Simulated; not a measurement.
Run report: AlGaP$_{2}$, single-point calculation

The run: single-point calculation of AlGaP$_{2}$ (P-4m2, 8 atoms in the cell). Method and program: DFT, PBEsol, plane waves, PAW, no spin polarisation.

The structure derives from a Materials Project entry. Figures and captions count atoms from 1; the log counts them from 0 in places.

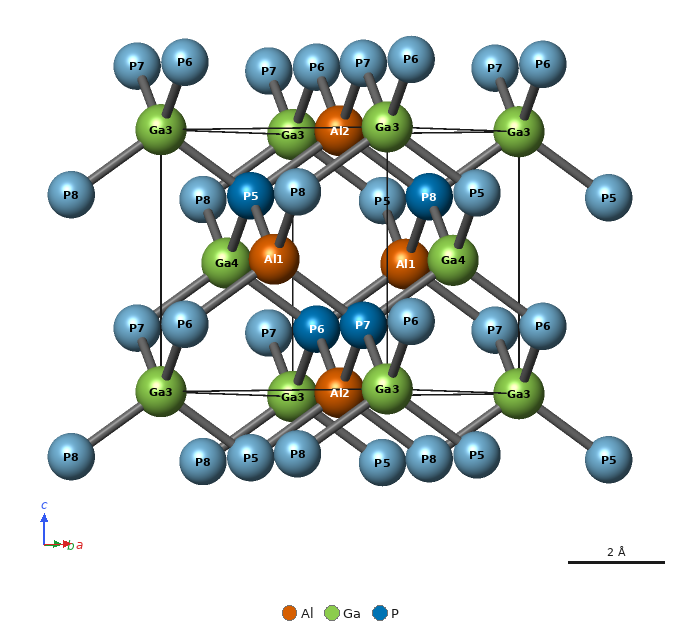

Figure 1. The structure as given in the input (ball-and-stick view of the cell of the calculation, seen at an oblique angle; neighbours outside the cell are drawn fainter; atoms are numbered from 1 in the order of the input). An atom can appear more than once, as a periodic image. Near neighbours in the periodic cell (some may lie outside the picture): Al has 4 P at 2.38 Å; Ga has 4 P at 2.39 Å; P has 2 Al at 2.38 Å and 2 Ga at 2.39 Å.

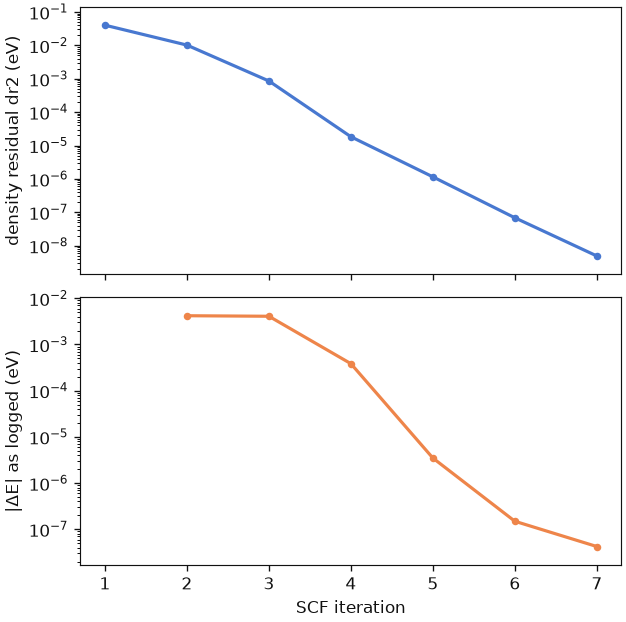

Figure 2. Convergence of the self-consistent field: density residual dr2 and size of the energy change against the SCF iteration. The residual falls at every step.

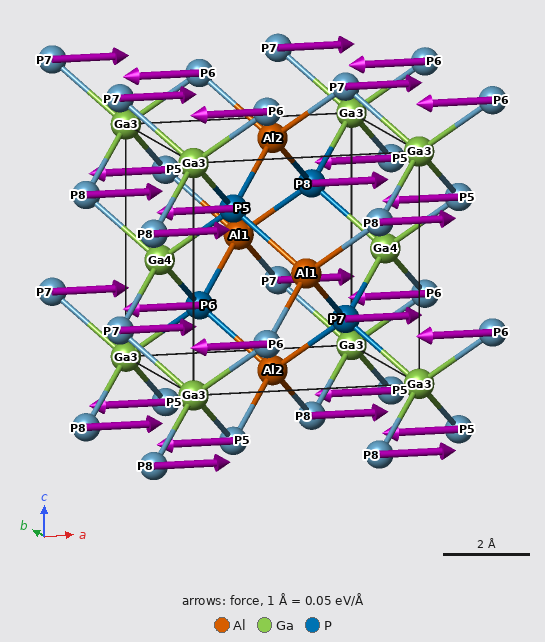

Figure 3. Forces on the atoms as pink arrows (ball-and-stick view of the cell of the calculation, seen slightly off an axis; neighbours outside the cell are drawn fainter; atoms are numbered from 1 in the order of the input). The largest act on all 4 P atoms (0.09 eV/Å). The geometry is not a stationary point of this energy.

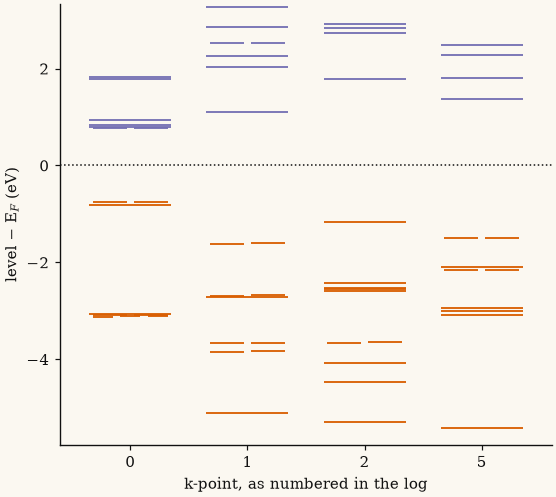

Figure 4. Kohn–Sham levels near the Fermi level (dotted) at the few k-points that the log prints; levels within 0.02 eV of each other stand side by side. Among these points the highest filled and lowest empty levels are 1.53 eV apart, which is the gap on the mesh.

The input that produced these results follows, with the program's output.

## Input
```yaml
crystal:
  lattice:
    - [0.0, 0.0, 5.5019999376]
    - [3.896075143, -3.896075143, 0.0]
    - [3.896075143, 3.896075143, 0.0]
  atoms:
    - { symbol: Al, position: [0.5, 0.0, 0.5] }
    - { symbol: Al, position: [0.5, 0.5, 0.0] }
    - { symbol: Ga, position: [0.0, 0.0, 0.0] }
    - { symbol: Ga, position: [0.0, 0.5, 0.5] }
    - { symbol: P, position: [0.2511565549, 0.25, 0.75] }
    - { symbol: P, position: [0.2511565549, 0.75, 0.25] }
    - { symbol: P, position: [0.7488434451, 0.25, 0.25] }
    - { symbol: P, position: [0.7488434451, 0.75, 0.75] }
basis:
  xc_grid: 2
kpoints:
  mp_grid: { grid: [3, 3, 3], shift: [0.0, 0.0, 0.0] }
hamiltonian:
  xc: pbesol
scf:
  occupations: { method: gaussian, width: 0.01 }
  algorithm: direct_min
output:
  forces: true
  eigenvalues: true
  stress: true
```

Launched with:
```bash
dft run input.yaml --threads 4 --pin off --max-ram 10240MiB --backend cpu --events-out ev --progress --plain --runs-dir out
```

## Output
```
Engine: dft, x86_64-unknown-linux-gnu
Pseudopotentials: kind: paw
Pseudopotential: Al, paw, valence charge 3, recommended cutoff 420 eV (normal), Al.paw
Pseudopotential: Ga, paw, valence charge 13, recommended cutoff 420 eV (normal), Ga.paw
Pseudopotential: P, paw, valence charge 5, recommended cutoff 420 eV (normal), P.paw
Functional definition: PBEsol
  exchange = pbesol_x
  correlation = pbesol_c
Crystal: 8 atoms, lattice volume = 167.034 Å³
Basis set: ecut = 420 eV, 3239 PW (Γ), exchange–correlation on 80×80×80 points (8 copies of the dense FFT grid, shifted against one another)
Bands: 34, of which v1, the nominal top of the filled ones, is band 26 counted from 1 (25 counted from 0)
Symmetry: 16 space group operations
Space group: P-4m2 (ITA 115), of the structure as read, at distance tolerance 5.5e-5 Å
k-points: 6 of 27 (time reversal used)
Non-local potential: Al, projectors of the file, l = 0: 2, l = 1: 2, l = 2: 1
Non-local potential: Ga, projectors of the file, l = 0: 2, l = 1: 2, l = 2: 3, l = 3: 1
Non-local potential: P, projectors of the file, l = 0: 2, l = 1: 2, l = 2: 2
PAW form: soft (Blöchl's): semilocal exchange-correlation on the pseudo side does not see the compensation charge
PAW frozen core: Al, regenerated for the run's functional, and the local potential with it (the file was generated under x = pbe(κ = 0.804, μ = 0.2195149727645171), c = pbe(β = 0.06672455060314922))
PAW frozen core: Ga, regenerated for the run's functional, and the local potential with it (the file was generated under x = pbe(κ = 0.804, μ = 0.2195149727645171), c = pbe(β = 0.06672455060314922))
PAW frozen core: P, regenerated for the run's functional, and the local potential with it (the file was generated under x = pbe(κ = 0.804, μ = 0.2195149727645171), c = pbe(β = 0.06672455060314922))
PAW one-centre angular grid: Al, 110 points (default); XC on 64 Gauss nodes
PAW one-centre angular grid: Ga, 590 points (default); XC on 64 Gauss nodes
PAW one-centre angular grid: P, 110 points (default); XC on 64 Gauss nodes
Initial density: superposition of atomic densities (neutral atoms: chi_scale 0, normalization atom), corrected by the library's trained network
Initial wavefunctions: pseudopotential atomic-orbital guess
Functional: x = pbesol(κ = 0.804, μ = 0.12345679012345678), c = pbesol(β = 0.046)
SCF iter   1: F=—  HF=-11499.469191 eV  |F-HF|=—  |Δ(HF+E_count)|=         —  Δρ=3.98e-3  dr2=4.03e-2  ethr=1.77e-3  ⟨swp⟩=11.0  Hψ=1068  notcnv=0
preconditioner: auto → Resta (q_TF=auto, 2.246 Å⁻¹)  ε∞=3.9  [insulator: Δε(μ)=1.473 eV  Ē_g=12.066 eV  σ=0.010 eV  W_gap=1.00  n_scr=26 (ndim 8)  ℏωp=20.7 eV  f_vac=0.000  D(μ)=0.00/eV (n_scr^D=0)  ε∞_Penn≈3.9]
SCF iter   2: F=—  HF=-11499.465005 eV  |F-HF|=—  |Δ(HF+E_count)|=   4.19e-3  Δρ=2.07e-3  dr2=1.02e-2  ethr=7.75e-5  ⟨swp⟩=6.2  Hψ=640  notcnv=0
iter 3 solved again at ethr=1.47e-6 eV; its pass at ethr=1.96e-5 eV (dr2=7.65e-4 eV) is discarded
SCF iter   3: F=—  HF=-11499.460929 eV  |F-HF|=—  |Δ(HF+E_count)|=   4.08e-3  Δρ=5.74e-4  dr2=8.57e-4  ethr=1.47e-6  ⟨swp⟩=5.8  Hψ=1009  notcnv=0
SCF iter   4: F=—  HF=-11499.460545 eV  |F-HF|=—  |Δ(HF+E_count)|=   3.84e-4  Δρ=8.47e-5  dr2=1.83e-5  ethr=1.47e-6  ⟨swp⟩=3.7  Hψ=447  notcnv=0
SCF iter   5: F=—  HF=-11499.460542 eV  |F-HF|=—  |Δ(HF+E_count)|=   3.48e-6  Δρ=1.35e-5  dr2=1.15e-6  ethr=3.51e-8  ⟨swp⟩=3.8  Hψ=448  notcnv=0
SCF iter   6: F=—  HF=-11499.460542 eV  |F-HF|=—  |Δ(HF+E_count)|=   1.49e-7  Δρ=5.67e-6  dr2=6.83e-8  ethr=2.21e-9  ⟨swp⟩=4.0  Hψ=514  notcnv=0
SCF iter   7: F=-11499.460542 eV  HF=-11499.460542 eV  |F-HF|=8.07e-9  |Δ(HF+E_count)|=   4.23e-8  Δρ=1.91e-6  dr2=4.90e-9  ethr=1.31e-10  ⟨swp⟩=4.0  Hψ=495  notcnv=0
SCF 1 converged in 7 iterations: F = -11499.460542 eV  dr2 = 4.90e-9
  Residual-converged pass: ⟨swp⟩=3.3  Hψ=462  notcnv=0  max |occ|·‖R‖ = 6.2e-6 eV (tolerance 6.7e-6 eV)  dr2=4.89e-9  dr2_onsite=3.75e-9  max |Δocc| = 0.0e0
  greatest PAW one-centre occupation: 0.994 electrons in one spin orbital (limit 2), on the Ga atom at site 3 (counted from 0), in its partial waves of l = 2
SCF converged after 7 iterations
Stability not checked: this state was not tested for a lower state beside it, because a direct minimisation reached the state, and no test of it is asked (direct_minimisation; see scf.lower_state_search)
Free energy (F): -11499.460542 eV
Harris-Foulkes:  -11499.460542 eV  (|F-HF|=8.07e-9)
Internal energy: -11499.460542 eV  (E = F + TS)
E sigma→0 (E₀):  -11499.460542 eV
Fermi energy:    6.442562 eV
--- Per-component energies (eV) ---
  E_band       = -141.075502
  E_kinetic    = 556.217533
  E_local      = -5201.535055  (includes V_loc(G=0)·N_el)
  E_nonlocal   = 1009.932054
  E_hartree    = 2386.144031
  E_xc         = -458.588448
  E_vxc        = -415.702354  (∫ρ·V_xc dr)
  E_paw        = -7026.286060  (= ΣΔE_a)
  E_vpaw       = -862.282313  (= ΣTr[D̂ρ^β])
  E_aug_tail   = -0.000202  (compensation charges beyond the density's cutoff)
  E_ewald      = -2767.293013
  E_core_change = 1.948618  (= ΣΔE_core)
  E_smearing   = -0.000000  (= −TS)
  E_closure    = -0.000000  (closes the sum)
  Σ components = -11499.460542   (vs F -11499.460542, Δ=0.00e0)
--- Forces (eV/Å), atoms counted from 1 ---
  atom   1  Al     0.00000000     0.00000000    -0.00000000
  atom   2  Al     0.00000000     0.00000000    -0.00000000
  atom   3  Ga     0.00000000     0.00000000    -0.00000000
  atom   4  Ga     0.00000000     0.00000000     0.00000000
  atom   5  P     -0.00000000     0.00000000    -0.09382752
  atom   6  P     -0.00000000     0.00000000    -0.09382752
  atom   7  P     -0.00000000    -0.00000000     0.09382752
  atom   8  P     -0.00000000    -0.00000000     0.09382752
  max |Σ_I F_I| component: 2.78e-17 eV/Å
--- Stress (GPa, compression-positive) ---
       -2.239695       0.000000       0.000000
        0.000000      -2.239695       0.000000
        0.000000       0.000000      -2.241664
  P = ⅓ Tr σ = -2.2404 GPa (-22.404 kbar)
--- Band table (eV; the first three rows and the last of 6) ---
  k-point 0: bands = ["-8.6900", "-8.6633", "-8.6633", "-8.6108", "-8.6108", "-8.5804", "-8.5674", "-8.5665", "-8.5444", "-8.5392", "-6.1609", "-3.5853", "-3.5853", "-3.5827", "-0.7902", "-0.2706", "0.2561", "3.3231", "3.3374", "3.3374", "3.3471", "3.3471", "3.3758", "5.6267", "5.6783", "5.6783", "7.2069", "7.2069", "7.2331", "7.2765", "7.3841", "8.2323", "8.2753", "9.8202"]
  k-point 1: bands = ["-8.6768", "-8.6636", "-8.6521", "-8.6264", "-8.6122", "-8.5970", "-8.5602", "-8.5595", "-8.5494", "-8.5454", "-5.7337", "-4.5796", "-3.5368", "-3.5355", "-0.2071", "-0.0933", "1.3299", "2.5981", "2.6091", "2.7779", "2.7812", "3.7219", "3.7559", "3.7584", "4.8228", "4.8342", "7.5496", "8.4830", "8.7043", "8.9618", "8.9724", "9.3000", "9.7122", "9.9690"]
  k-point 2: bands = ["-8.6722", "-8.6684", "-8.6451", "-8.6393", "-8.6093", "-8.6061", "-8.5553", "-8.5551", "-8.5496", "-8.5480", "-5.3413", "-4.4237", "-4.1940", "-3.7694", "0.0670", "0.3200", "1.1536", "1.9697", "2.3573", "2.7806", "2.7879", "3.8576", "3.8874", "3.9173", "4.0075", "5.2771", "8.2222", "9.1730", "9.2779", "9.3709", "9.8508", "10.4035", "10.4718", "10.6114"]
  k-point 5: bands = ["-8.6754", "-8.6712", "-8.6457", "-8.6396", "-8.6096", "-8.6063", "-8.5549", "-8.5538", "-8.5483", "-8.5479", "-5.0162", "-4.3272", "-4.1832", "-4.0953", "-0.3188", "-0.0622", "0.3429", "1.0293", "3.3458", "3.4412", "3.5054", "4.2865", "4.2934", "4.3375", "4.9424", "4.9446", "7.8160", "8.2571", "8.7196", "8.9278", "10.3245", "10.4080", "10.4728", "10.4804"]
```

## Summary

```json
{"quantity": "outcome", "value": "converged"}
{"quantity": "space group (tolerance 0.01 Å)", "value": "P-4m2 (115)"}
{"quantity": "electrons treated", "value": "52"}
{"quantity": "free energy", "value": "−11499.4605 eV"}
{"quantity": "Fermi energy", "value": "6.443 eV"}
{"quantity": "gap on the k-point mesh", "value": "1.53 eV"}
{"quantity": "pressure", "value": "−2.24 GPa"}
{"quantity": "largest force (length of the vector)", "value": "0.094 eV/Å"}
{"quantity": "hardware", "value": "4 threads of Intel Xeon @ 2.50GHz (Skylake/Cascade Lake), 189 GiB of memory available, shared host"}
{"quantity": "wall time", "value": "5.6 s (CPU time 18 s)"}
{"quantity": "peak memory", "value": "0.48 GiB"}
```

## Remarks

Settings chosen away from the usual ones: scf.algorithm set to direct_min; hamiltonian.xc set to pbesol (from pbe); basis.ecutwfc removed.
